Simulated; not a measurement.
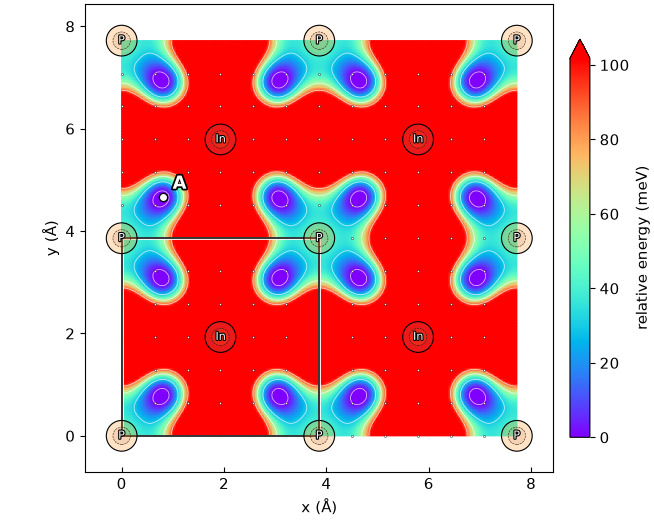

Br on an InP(100) slab cut from the Fm-3m phase (6 atoms of substrate and one adsorbate in a 1 × 1 cell). 
- One Br atom a 1 × 1 cell is placed over a mesh of places on the rigid (1 0 0) surface, and only its height is relaxed.
- Places are given modulo a cell vector. The map is drawn in real space over the plane of the surface.
- Grid: 6 × 6 points.
- Energies are in meV, from the lowest grid point.
- With one adsorbate in each 1 × 1 cell, its nearest image is 3.9 Å away, so neighbouring adsorbates interact.
- Method: DFT PBEsol, scalar-relativistic, plane waves, PAW.

The picture shows a smooth colour map with a few white contour lines, dots at the grid points, labelled circles for the atoms of the top layer and small ones for the second layer, the outline of one cell of the 2 × 2 shown, one colour for all values above the top of the scale, the point A. Between grid points the surface is interpolated.

### Find the lowest pass out of the well at A.

The easiest path leads from the well at about (0.21, 0.21) of the cell vectors to a well of about the same depth at about (0.21, 0.79) of the cell vectors. Its highest point lies about 43 meV above the bottom of the first well on the interpolated surface, at about (0.13, 0.01) of the cell vectors. This is the barrier on the constrained surface; relaxing the other coordinates would change it.

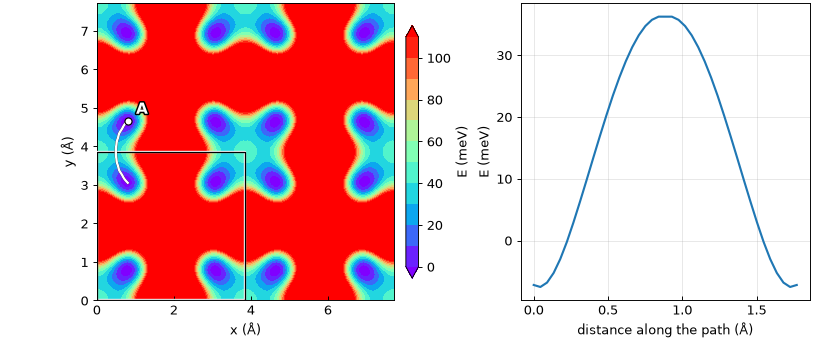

The picture shows filled contours, a line along the lowest path, the outline of one cell of the 2 × 2 shown, one colour for all values above the top of the scale, the energy along the path at the right. Between grid points the surface is interpolated.
